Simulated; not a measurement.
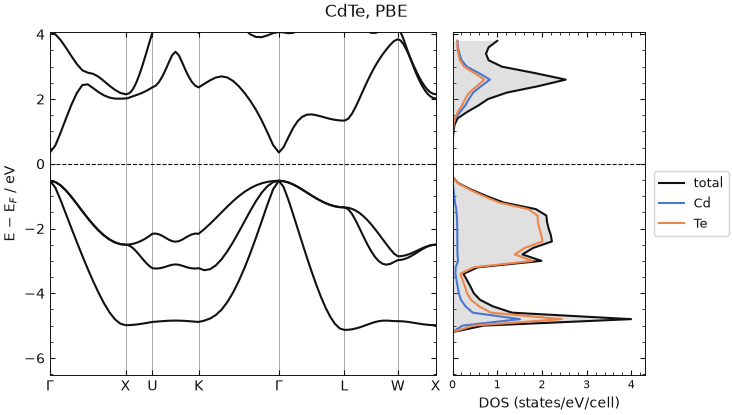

Band structure and density of states. Energies are counted from the Fermi level. The path runs straight from each named point to the next. The partial curves are projected on Löwdin-orthogonalised atomic shells; they sum to less than the total at higher energies, where shells without a projector contribute.

System: CdTe, space group F-43m, 2 atoms in the cell.

```yaml
crystal:
  lattice:
    - [0.00000, 3.20500, 3.20500]
    - [3.20500, 0.00000, 3.20500]
    - [3.20500, 3.20500, 0.00000]
  atoms:
    - { symbol: Cd, position: [0.00000, 0.00000, 0.00000] }
    - { symbol: Te, position: [0.75000, 0.75000, 0.75000] }
```

Level of theory: DFT, PBE, PAW with the program's default frozen-core files, scalar-relativistic, no spin polarisation, 9×9×9 k mesh.

Q: Metal, semiconductor or insulator, and what is the gap?

A: The bands leave a gap. The gap along this path is 0.87 eV and direct: both edges lie at Γ.

Q: Which states form the top of the valence band?

A: By projected weight, the top eV of the valence band is Te almost alone.

Q: How many bands meet at the valence-band top?

A: Three bands meet at the valence-band top at Γ: it is triply degenerate (spin aside).

Q: How wide is the upper valence band?

A: The upper group of valence states starts about 4.5 eV under the valence-band top (which lies at −0.5 eV on this axis), with a gap beneath it; it holds about 6 electrons a cell.

Spin-orbit coupling is left out, which matters for Te.

Timing: the run behind this (2 atoms in its input) took 24 s of wall time on one thread of Arm Neoverse V2. The command was `dft run input.yaml --threads 1 --pin off --max-ram 2048MiB --backend cpu --events-out ev --progress --plain --runs-dir out`. The host was shared with other jobs. The program was a development build.
